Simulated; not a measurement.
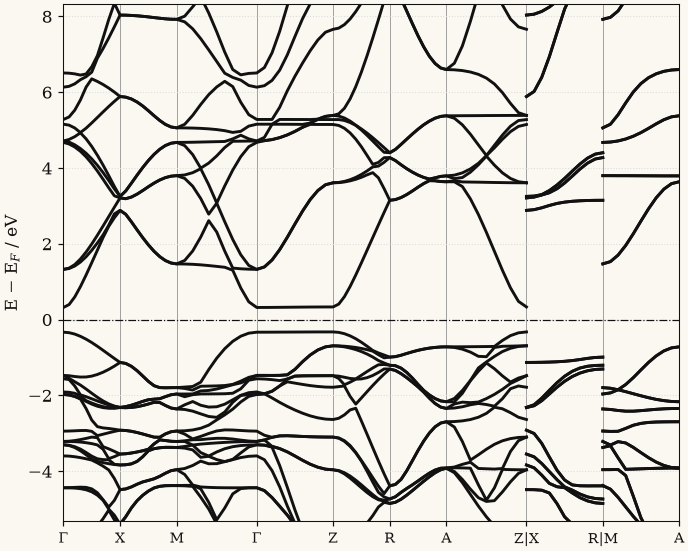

Band structure. Energies are counted from the Fermi level.

### Which of these calculations gave it?
A. fcc Au, space group Fm-3m, 1 atom in the primitive cell (cubic a = 4.070 Å); PBEsol+SOC
B. NiSi, space group P2_13, 8 atoms in the cell (cubic a = 4.504 Å); r2SCAN
C. WO$_{3}$, space group P4/nmm, 8 atoms in the cell (a = 5.303 Å, c = 3.935 Å (tetragonal axes)); PBE

C. The material is gapped. The gap along this path is 0.65 eV, from the valence-band top at Z to the conduction-band bottom at Γ; the smallest direct gap, at Γ, is only slightly larger at 0.65 eV. At Z the lowest conduction band lies only 0.01 eV higher. At Γ the top valence band lies only 0.01 eV lower. The top valence level at Z is a single band, not degenerate (spin aside). The top valence band spans 1.5 eV and the lowest conduction band 3.3 eV. A primitive tetragonal lattice: the path Γ–X–M–Γ–Z–R–A–Z|X–R|M–A runs through the special points of its Brillouin zone.

PBE, built-in PAW, no spin polarisation, no spin-orbit coupling, 4×4×5 k mesh, 420 eV cutoff, Fermi-Dirac smearing of 0.05 eV.

The cell was measured hot, at 1200 K. Spin-orbit coupling is left out, which matters for W. LDA, GGA and most meta-GGA functionals understate gaps. The cell is at 8 GPa in this functional. The usual form of WO3 is monoclinic.

Wall time of the runs: PBEsol band structure with spin-orbit coupling, 3.4 s on 2 threads of Intel Xeon Platinum 8488C (Sapphire Rapids); PBE band structure (8 atoms), 5.3 s on 4 threads of Arm Neoverse V1; r2SCAN band structure (8 atoms), 84 s on 4 threads of AMD EPYC 7R43 (Zen 3). Each time covers all that its run computed. The hosts were shared, so the times are rough. The program was a development build.
